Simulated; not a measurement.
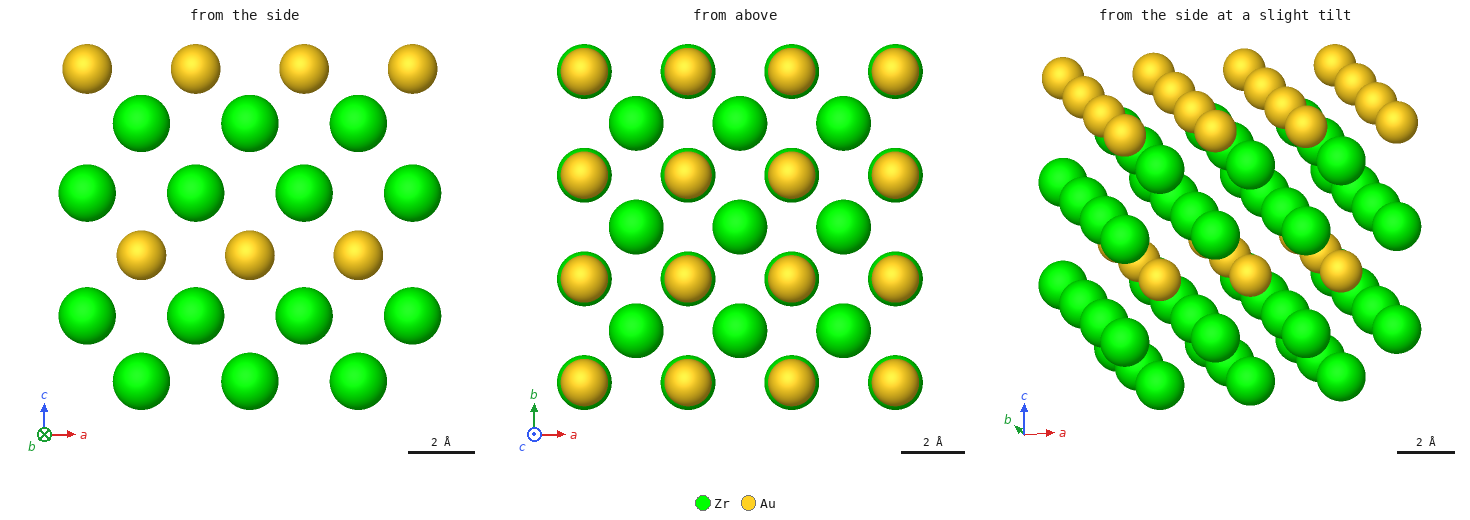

A spheres-only picture of a periodic slab, seen from the side, from above and from the side at a slight tilt. The surface normal points up in side views; the vacuum is left out. 3×3 cells are drawn in the plane, with atoms at the edges repeated.

The cell holds 4 Zr, 2 Au. The slab was cut from bulk Zr2Au (I4/mmm).

How is each face terminated?

The top face ends in Au, the bottom face in Zr. The faces differ, so the slab can carry a dipole.

How thick is it?

About 10 Å from the lowest to the highest atom.

Go down through the slab and list the planes.

Six planes: Au / Zr / Zr / Au / Zr / Zr.

Which (hkl) is this?

(0 0 1).

Theory: DFT PBE, scalar-relativistic, plane waves, PAW. Numerical settings: a kinetic-energy cutoff of 420 eV, a 10×10×1 grid in reciprocal space, Gaussian smearing of 0.1 eV, no spin polarisation.

What is the work function on either side?

4.57 eV at the top and 3.65 eV at the bottom.

Its origin is a structure based on an entry of the Crystallography Open Database, from which, or from its relaxed cell, a slab was cut. The atoms were relaxed in a fixed cell with DFT PBE, scalar-relativistic, plane waves, PAW.

Timing: the PBE relaxation behind this (6 atoms in its input) needed 86 s (wall time) on 2 threads of Arm Neoverse V1, with a peak memory of 0.63 GiB. Command: `dft run input.yaml --threads 2 --pin off --max-ram 5632MiB --backend cpu --events-out ev --progress --plain --runs-dir out`. The host was shared, so the time is rough. The program was a development build.
